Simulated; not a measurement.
**Run report: Zn$_{12}$H$_{8}$C$_{4}$S$_{12}$O, geometry relaxation (part 6 of 6)**

The same run, continued: Zn$_{12}$H$_{8}$C$_{4}$S$_{12}$O (slab, 37 atoms in the cell); DFT PBE+D3(BJ), scalar-relativistic, plane waves, PAW, no spin polarisation; cutoff 420 eV, 3×3×1 k-mesh, Gaussian smearing of 0.05 eV. The structure derives from an entry of the Crystallography Open Database. The input holds or restrains some coordinates. It belongs to a series of runs on one base structure; here: 1 THF a cell, tilted, over a top S site.

### Trajectory as extended XYZ, continued
```
37
Lattice="7.6017 0.0000 0.0000 -3.8008 6.5833 0.0000 0.0000 0.0000 28.0315" Properties=species:S:1:pos:R:3:forces:R:3 step=27 energy=-52372.02628
S     3.8008    0.0000    8.0000    0.0119  -0.0329   0.3355
S     1.9004    3.2916    8.0000   -0.0026   0.0077   0.3465
S     0.0000    0.0000    8.0000   -0.0074   0.0017   0.4757
S    -1.9004    3.2916    8.0000    0.0163   0.0049   0.3241
Zn   -1.9004    5.4860    8.7758    0.0961  -0.0689  -0.9729
Zn    0.0000    2.1944    8.7758   -0.0047   0.1096  -1.0274
Zn    1.9004    5.4860    8.7758   -0.1009  -0.0627  -1.0209
Zn    3.8008    2.1944    8.7758    0.0025   0.0050  -0.9275
S     1.9004    5.4860   11.1034   -0.0535  -0.1507   0.6221
S     3.8008    2.1944   11.1034    0.0389  -0.0953   0.5653
S    -1.9004    5.4860   11.1034   -0.0213  -0.0230   0.4250
S     0.0000    2.1944   11.1034    0.0489   0.3016   0.8520
Zn   -0.0091    4.3926   11.8184    0.0099   0.0014  -0.0083
Zn    1.9062    1.1022   11.7752    0.0032   0.0021  -0.0021
Zn    3.8046    4.3762   11.7613   -0.0028  -0.0024  -0.0010
Zn    5.6992    1.1028   11.7798   -0.0034  -0.0008  -0.0049
S     3.9706    4.2200   14.2225    0.0211   0.0068   0.0083
S     5.7354    0.9358   14.2191    0.0055  -0.0017  -0.0008
S     0.2175    4.1287   15.6740   -0.0193  -0.0039  -0.0185
S     2.0871    0.8893   14.2102   -0.0040  -0.0067   0.0069
Zn    2.0179    3.1123   14.7044   -0.0092  -0.0010  -0.0053
Zn    3.9201   -0.6983   14.0204    0.0061   0.0126   0.0058
Zn   -1.5234    3.2200   14.4484   -0.0139  -0.0082   0.0167
Zn    0.0925   -0.1153   14.6887   -0.0023   0.0033  -0.0304
C     1.1129    0.6004   18.8892    0.0175  -0.0141  -0.0883
C    -0.1476    1.4220   18.5705    0.0045  -0.1020  -0.0400
C    -0.9154    0.4740   17.6587    0.1051   0.0232  -0.0129
O     0.1112   -0.1869   16.8648    0.0517   0.0622   0.1454
C     1.3961   -0.1266   17.5686   -0.0877   0.0146   0.0103
H     1.9652    1.2233   19.1970   -0.0704  -0.0531  -0.0115
H     0.9032   -0.1202   19.6932    0.0245   0.0137  -0.0139
H    -0.7205    1.6974   19.4667    0.0304  -0.0139  -0.0338
H     0.1108    2.3389   18.0204   -0.0113  -0.0038  -0.0008
H    -1.6027    0.9646   16.9568    0.0392  -0.0147   0.0216
H    -1.4684   -0.2971   18.2216    0.0257   0.0138  -0.0015
H     2.1025    0.4238   16.9258   -0.0983  -0.0492   0.0466
H     1.7660   -1.1580   17.6860   -0.0466   0.1255   0.0150
37
Lattice="7.6017 0.0000 0.0000 -3.8008 6.5833 0.0000 0.0000 0.0000 28.0315" Properties=species:S:1:pos:R:3:forces:R:3 step=29 energy=-52372.03071
S     3.8008    0.0000    8.0000    0.0104  -0.0328   0.3444
S     1.9004    3.2916    8.0000   -0.0031   0.0078   0.3517
S     0.0000    0.0000    8.0000   -0.0063   0.0014   0.4823
S    -1.9004    3.2916    8.0000    0.0146   0.0054   0.3326
Zn   -1.9004    5.4860    8.7758    0.0954  -0.0693  -0.9905
Zn    0.0000    2.1944    8.7758   -0.0037   0.1093  -1.0397
Zn    1.9004    5.4860    8.7758   -0.0999  -0.0644  -1.0320
Zn    3.8008    2.1944    8.7758    0.0019   0.0058  -0.9431
S     1.9004    5.4860   11.1034   -0.0326  -0.1417   0.6115
S     3.8008    2.1944   11.1034    0.0302  -0.0914   0.5814
S    -1.9004    5.4860   11.1034   -0.0306  -0.0287   0.4486
S     0.0000    2.1944   11.1034    0.0435   0.2950   0.8647
Zn   -0.0075    4.3935   11.8108    0.0066   0.0037   0.0013
Zn    1.9062    1.1021   11.7749   -0.0001   0.0044  -0.0032
Zn    3.8040    4.3762   11.7617   -0.0013  -0.0039  -0.0070
Zn    5.6987    1.1023   11.7769    0.0001   0.0045  -0.0053
S     3.9461    4.2204   14.2280    0.0197  -0.0029  -0.0005
S     5.7186    0.9291   14.2196    0.0137   0.0219   0.0033
S     0.1856    4.1310   15.6678   -0.0122  -0.0132  -0.0082
S     2.0703    0.8895   14.2142   -0.0131   0.0074   0.0030
Zn    1.9858    3.1157   14.6949   -0.0072  -0.0063  -0.0025
Zn    3.9044   -0.6935   14.0188   -0.0029  -0.0044  -0.0123
Zn   -1.5622    3.2087   14.4725   -0.0169  -0.0147   0.0192
Zn    0.0770   -0.1155   14.6916    0.0017   0.0042  -0.0180
C     1.1013    0.6066   18.8909   -0.0226  -0.0193  -0.0740
C    -0.1587    1.4255   18.5744   -0.0060  -0.0404  -0.0109
C    -0.9287    0.4776   17.6689    0.0536   0.0008  -0.0128
O     0.0921   -0.1869   16.8757    0.0115   0.0323   0.0714
C     1.3757   -0.1184   17.5719   -0.0577   0.0227   0.0139
H     1.9521    1.2285   19.1947    0.0021   0.0024   0.0043
H     0.8981   -0.1133   19.6960   -0.0007  -0.0033   0.0073
H    -0.7265    1.7019   19.4715   -0.0059   0.0076   0.0016
H     0.0957    2.3410   18.0211    0.0056   0.0142  -0.0022
H    -1.6159    0.9665   16.9675   -0.0008  -0.0001   0.0087
H    -1.4790   -0.2903   18.2370   -0.0081  -0.0027   0.0064
H     2.0707    0.4328   16.9241    0.0101   0.0083  -0.0066
H     1.7508   -1.1425   17.6917    0.0113  -0.0194   0.0110
37
Lattice="7.6017 0.0000 0.0000 -3.8008 6.5833 0.0000 0.0000 0.0000 28.0315" Properties=species:S:1:pos:R:3:forces:R:3 step=30 energy=-52372.03358
S     3.8008    0.0000    8.0000    0.0065  -0.0341   0.3621
S     1.9004    3.2916    8.0000   -0.0038   0.0099   0.3616
S     0.0000    0.0000    8.0000   -0.0036   0.0004   0.4901
S    -1.9004    3.2916    8.0000    0.0092   0.0067   0.3495
Zn   -1.9004    5.4860    8.7758    0.0934  -0.0696  -1.0257
Zn    0.0000    2.1944    8.7758   -0.0029   0.1044  -1.0620
Zn    1.9004    5.4860    8.7758   -0.0948  -0.0660  -1.0512
Zn    3.8008    2.1944    8.7758    0.0025   0.0066  -0.9730
S     1.9004    5.4860   11.1034    0.0442  -0.0694   0.5797
S     3.8008    2.1944   11.1034    0.0173  -0.1198   0.6138
S    -1.9004    5.4860   11.1034   -0.0409  -0.0344   0.5086
S     0.0000    2.1944   11.1034    0.0207   0.2865   0.8811
Zn   -0.0013    4.3935   11.7909   -0.0103   0.0115   0.0104
Zn    1.9032    1.1048   11.7745    0.0149  -0.0145   0.0102
Zn    3.8028    4.3743   11.7546    0.0082   0.0009   0.0069
Zn    5.7002    1.1055   11.7760   -0.0151  -0.0089   0.0163
S     3.8825    4.2055   14.2423   -0.0596   0.0168  -0.0152
S     5.6789    0.9061   14.2362   -0.0534  -0.0921  -0.0505
S     0.0904    4.1061   15.6591    0.0206   0.0599  -0.0033
S     2.0222    0.8866   14.2240    0.0617  -0.0301  -0.0481
Zn    1.8958    3.1110   14.6741    0.0030   0.0308   0.0008
Zn    3.8550   -0.7128   13.9905   -0.0012  -0.0028   0.0046
Zn   -1.6943    3.1452   14.6002    0.0062   0.0288  -0.0069
Zn    0.0434   -0.1262   14.6951   -0.0180  -0.0192   0.0285
C     1.1269    0.5860   18.8808   -0.0028  -0.0085   0.0002
C    -0.1166    1.4305   18.5758   -0.0156   0.0224   0.0106
C    -0.9213    0.4916   17.6944    0.0123  -0.0263   0.0082
O     0.0686   -0.2017   16.8923   -0.0285   0.0012  -0.0042
C     1.3589   -0.1653   17.5711   -0.0090   0.0258   0.0103
H     1.9971    1.1908   19.1607    0.0255   0.0171   0.0045
H     0.9234   -0.1160   19.7015   -0.0125  -0.0031   0.0069
H    -0.6629    1.7305   19.4787   -0.0095   0.0075   0.0022
H     0.1488    2.3347   18.0086    0.0033   0.0031   0.0005
H    -1.6097    0.9874   17.0006   -0.0285   0.0094  -0.0064
H    -1.4775   -0.2572   18.2826   -0.0175   0.0008  -0.0020
H     2.0616    0.3523   16.9059    0.0472   0.0166  -0.0201
H     1.7024   -1.1970   17.7064    0.0307  -0.0681   0.0007
37
Lattice="7.6017 0.0000 0.0000 -3.8008 6.5833 0.0000 0.0000 0.0000 28.0315" Properties=species:S:1:pos:R:3:forces:R:3 step=32 energy=-52372.03044 accepted=F
S     3.8008    0.0000    8.0000    0.0039  -0.0323   0.3562
S     1.9004    3.2916    8.0000   -0.0037   0.0052   0.3562
S     0.0000    0.0000    8.0000   -0.0026   0.0015   0.4911
S    -1.9004    3.2916    8.0000    0.0095   0.0064   0.3452
Zn   -1.9004    5.4860    8.7758    0.0967  -0.0722  -1.0171
Zn    0.0000    2.1944    8.7758   -0.0033   0.1085  -1.0538
Zn    1.9004    5.4860    8.7758   -0.1002  -0.0684  -1.0311
Zn    3.8008    2.1944    8.7758    0.0023   0.0068  -0.9667
S     1.9004    5.4860   11.1034   -0.0058  -0.1115   0.5602
S     3.8008    2.1944   11.1034    0.0227  -0.1042   0.5734
S    -1.9004    5.4860   11.1034   -0.0421  -0.0532   0.4663
S     0.0000    2.1944   11.1034    0.0098   0.2806   0.8768
Zn   -0.0061    4.3919   11.8027    0.0228  -0.0040  -0.0375
Zn    1.9069    1.1031   11.7725   -0.0273   0.0020  -0.0251
Zn    3.8034    4.3735   11.7560   -0.0190   0.0282  -0.0155
Zn    5.6957    1.1042   11.7786    0.0313  -0.0184  -0.0500
S     3.8666    4.2100   14.2284    0.0792  -0.0302   0.0119
S     5.6675    0.8904   14.2098    0.0467   0.0983   0.0866
S     0.0901    4.1195   15.6416   -0.0160  -0.0516   0.0350
S     2.0284    0.8799   14.2008   -0.0856   0.0234   0.0885
Zn    1.8901    3.1138   14.6588   -0.0039  -0.0493  -0.0045
Zn    3.8511   -0.7175   13.9863   -0.0076   0.0185  -0.0110
Zn   -1.6766    3.1608   14.5215   -0.0345  -0.0341   0.0303
Zn    0.0368   -0.1290   14.6995    0.0416   0.0365  -0.0363
C     1.1103    0.5940   18.8866    0.0329   0.0121   0.0235
C    -0.1385    1.4320   18.5755    0.0075  -0.0201  -0.0104
C    -0.9309    0.4858   17.6887    0.0166   0.0116  -0.0152
O     0.0714   -0.1976   16.8907    0.0118   0.0030  -0.0079
C     1.3616   -0.1535   17.5762   -0.0059  -0.0055  -0.0068
H     1.9759    1.2054   19.1753   -0.0333  -0.0251  -0.0027
H     0.9021   -0.1118   19.7040    0.0094   0.0112  -0.0104
H    -0.6945    1.7289   19.4747    0.0198  -0.0098  -0.0135
H     0.1263    2.3386   18.0106   -0.0133  -0.0154   0.0006
H    -1.6218    0.9776   16.9924    0.0146  -0.0078  -0.0001
H    -1.4868   -0.2686   18.2713    0.0158   0.0096  -0.0025
H     2.0692    0.3736   16.9176   -0.0570  -0.0333   0.0238
H     1.7148   -1.1876   17.7088   -0.0337   0.0830  -0.0074
37
Lattice="7.6017 0.0000 0.0000 -3.8008 6.5833 0.0000 0.0000 0.0000 28.0315" Properties=species:S:1:pos:R:3:forces:R:3 step=33 energy=-52372.03534
S     3.8008    0.0000    8.0000    0.0040  -0.0341   0.3632
S     1.9004    3.2916    8.0000   -0.0043   0.0087   0.3594
S     0.0000    0.0000    8.0000   -0.0023   0.0004   0.4909
S    -1.9004    3.2916    8.0000    0.0083   0.0076   0.3500
Zn   -1.9004    5.4860    8.7758    0.0932  -0.0710  -1.0308
Zn    0.0000    2.1944    8.7758   -0.0028   0.1049  -1.0604
Zn    1.9004    5.4860    8.7758   -0.0947  -0.0678  -1.0462
Zn    3.8008    2.1944    8.7758    0.0022   0.0076  -0.9733
S     1.9004    5.4860   11.1034    0.0442  -0.0803   0.5597
S     3.8008    2.1944   11.1034    0.0178  -0.1078   0.6090
S    -1.9004    5.4860   11.1034   -0.0535  -0.0500   0.5023
S     0.0000    2.1944   11.1034    0.0061   0.2827   0.8835
Zn   -0.0021    4.3944   11.7894    0.0015  -0.0069   0.0044
Zn    1.9041    1.1037   11.7721   -0.0005   0.0006   0.0012
Zn    3.8025    4.3748   11.7567   -0.0020  -0.0022  -0.0023
Zn    5.6984    1.1037   11.7760    0.0032   0.0010  -0.0009
S     3.8555    4.2012   14.2427   -0.0031  -0.0002   0.0024
S     5.6615    0.8906   14.2273    0.0003  -0.0014   0.0007
S     0.0647    4.1123   15.6556    0.0132  -0.0042   0.0078
S     2.0104    0.8804   14.2145    0.0041  -0.0014  -0.0023
Zn    1.8679    3.1069   14.6719   -0.0011   0.0125  -0.0111
Zn    3.8400   -0.7175   13.9855   -0.0051  -0.0015  -0.0023
Zn   -1.7182    3.1368   14.5989   -0.0136   0.0017  -0.0072
Zn    0.0307   -0.1330   14.7083   -0.0173   0.0081  -0.0487
C     1.1175    0.5806   18.8829    0.0000  -0.0072  -0.0082
C    -0.1277    1.4291   18.5896    0.0035   0.0017  -0.0015
C    -0.9313    0.5012   17.6945   -0.0084   0.0208  -0.0047
O     0.0608   -0.1798   16.8849    0.0081  -0.0274   0.0169
C     1.3548   -0.1458   17.5589    0.0114   0.0188   0.0415
H     1.9871    1.1816   19.1765   -0.0028  -0.0012  -0.0012
H     0.9106   -0.1364   19.6901   -0.0016  -0.0005  -0.0005
H    -0.6748    1.7177   19.4958   -0.0040  -0.0016   0.0019
H     0.1373    2.3406   18.0338    0.0044   0.0012   0.0006
H    -1.6195    1.0073   17.0063   -0.0002  -0.0022   0.0050
H    -1.4910   -0.2545   18.2702   -0.0007  -0.0077   0.0004
H     2.0542    0.3921   16.9037   -0.0068  -0.0059  -0.0068
H     1.7091   -1.1791   17.6700   -0.0009   0.0041   0.0076
37
Lattice="7.6017 0.0000 0.0000 -3.8008 6.5833 0.0000 0.0000 0.0000 28.0315" Properties=species:S:1:pos:R:3:forces:R:3 step=35 energy=-52372.03643
S     3.8008    0.0000    8.0000    0.0030  -0.0338   0.3615
S     1.9004    3.2916    8.0000   -0.0049   0.0085   0.3577
S     0.0000    0.0000    8.0000   -0.0016   0.0005   0.4907
S    -1.9004    3.2916    8.0000    0.0078   0.0078   0.3505
Zn   -1.9004    5.4860    8.7758    0.0945  -0.0703  -1.0304
Zn    0.0000    2.1944    8.7758   -0.0020   0.1055  -1.0593
Zn    1.9004    5.4860    8.7758   -0.0956  -0.0679  -1.0421
Zn    3.8008    2.1944    8.7758    0.0015   0.0071  -0.9718
S     1.9004    5.4860   11.1034    0.0332  -0.0757   0.5560
S     3.8008    2.1944   11.1034    0.0128  -0.1115   0.6064
S    -1.9004    5.4860   11.1034   -0.0416  -0.0532   0.5098
S     0.0000    2.1944   11.1034    0.0047   0.2851   0.8854
Zn   -0.0016    4.3936   11.7939    0.0006   0.0023  -0.0051
Zn    1.9039    1.1037   11.7736    0.0010   0.0002  -0.0035
Zn    3.8020    4.3748   11.7550   -0.0007   0.0008  -0.0035
Zn    5.6984    1.1038   11.7761   -0.0003  -0.0004  -0.0037
S     3.8414    4.2090   14.2391   -0.0006  -0.0042  -0.0001
S     5.6486    0.8962   14.2274    0.0018  -0.0003   0.0015
S     0.0496    4.1164   15.6561    0.0006  -0.0044   0.0027
S     2.0012    0.8876   14.2167   -0.0024   0.0014   0.0016
Zn    1.8497    3.1189   14.6586   -0.0026   0.0004  -0.0007
Zn    3.8270   -0.7133   13.9882   -0.0001  -0.0037  -0.0058
Zn   -1.7373    3.1424   14.6022    0.0011   0.0010  -0.0007
Zn    0.0192   -0.1248   14.6989    0.0014   0.0021   0.0012
C     1.0998    0.5872   18.8903    0.0007  -0.0021  -0.0042
C    -0.1444    1.4321   18.5836   -0.0039  -0.0037   0.0015
C    -0.9428    0.4947   17.6935   -0.0052   0.0049  -0.0013
O     0.0529   -0.1913   16.8925    0.0039  -0.0056  -0.0018
C     1.3430   -0.1523   17.5750   -0.0044  -0.0007   0.0063
H     1.9681    1.1911   19.1816   -0.0026   0.0004   0.0013
H     0.8895   -0.1223   19.7033    0.0002   0.0017  -0.0010
H    -0.6967    1.7273   19.4847    0.0007   0.0017  -0.0008
H     0.1231    2.3391   18.0219   -0.0021   0.0017  -0.0016
H    -1.6313    0.9923   16.9995    0.0021   0.0004   0.0058
H    -1.5016   -0.2580   18.2745   -0.0022  -0.0003   0.0020
H     2.0469    0.3762   16.9172    0.0014   0.0006  -0.0056
H     1.6941   -1.1851   17.7004    0.0000   0.0039   0.0011
```

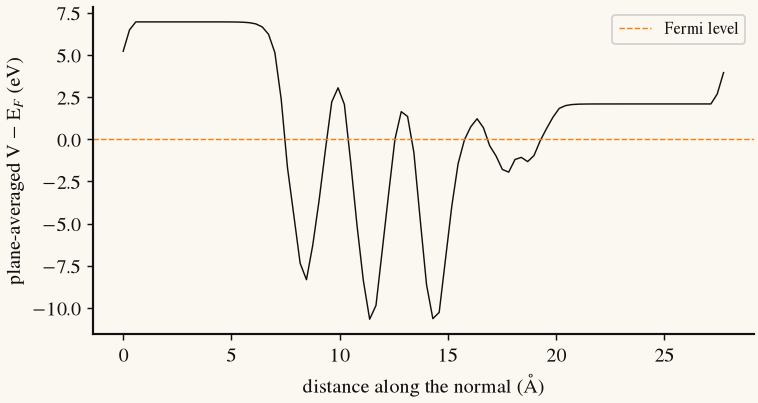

**Figure 1.** Plane average of the electrostatic potential energy of an electron across the cell, from the Fermi level. The vacuum level lies 2.10 eV above the Fermi level on the upper side and 6.96 eV on the lower.

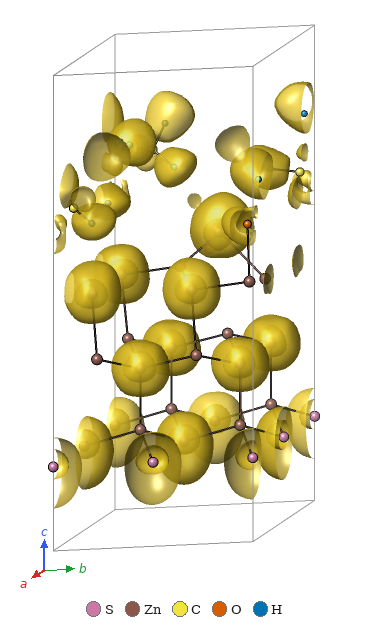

**Figure 2.** Isosurface of the electron localisation function at 0.75 (yellow), seen slightly off an axis. Core shells and regions of very low density are left out. Sticks mark near contacts. Along the contacts the grid gives the following. C–O (1.45 Å): the ELF peaks at about 0.85 between the atoms, which marks a shared but strongly polarised pair. In a PAW calculation such maps are meaningful between the atoms, not at the nuclei.

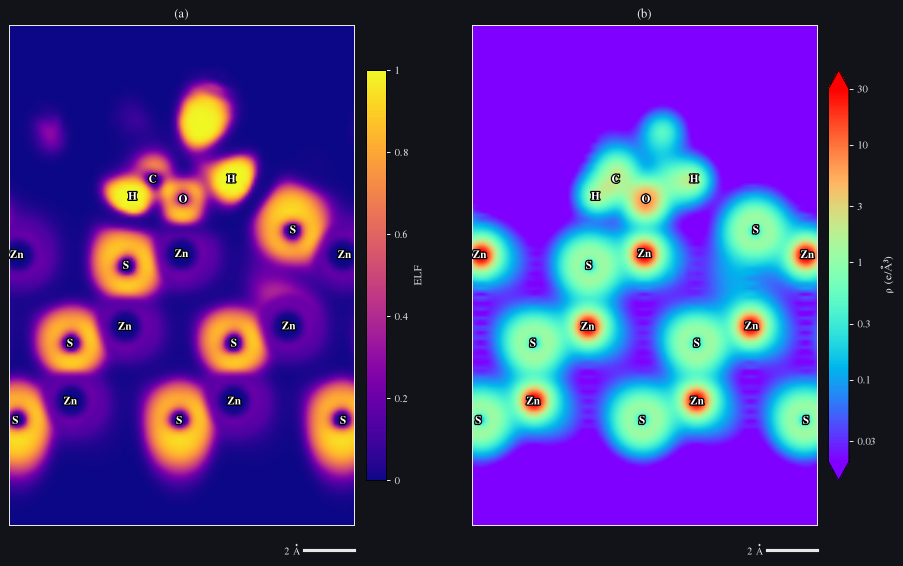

**Figure 3.** (a) ELF; (b) valence pseudo-density on the (110) plane of the calculation cell, a cut from vacuum to vacuum. The section cuts through S, Zn, C, O and H sites. Zn–O (2.19 Å): the density is about 0.36 e/Å³ at the midpoint; the ELF peaks at about 0.90 in the valence shell of O, 0.6 Å from its nucleus, and drops to about 0.10 between the two atoms (a polar contact without a shared pair, in a metal). Zn–S (2.27 Å): the density is about 0.58 e/Å³ at the midpoint; the ELF is about 0.60 at the midpoint. Zn–S (2.33 Å): the density is about 0.52 e/Å³ at the midpoint; the ELF is about 0.55 at the midpoint (no shared pair; the contact is polar). The density dies away to nearly zero in the vacuum.

Run time: the PBE+D3(BJ) relaxation behind this (37 atoms in its input) took 25 min on 4 threads of Intel Xeon Platinum 8375C (Ice Lake), with a peak memory of 4.5 GiB. The command was `dft run input.yaml --threads 4 --pin off --max-ram 10240MiB --backend cpu --events-out ev --progress --plain --runs-dir out`. The host was shared, so the time is rough. The program was a development build.
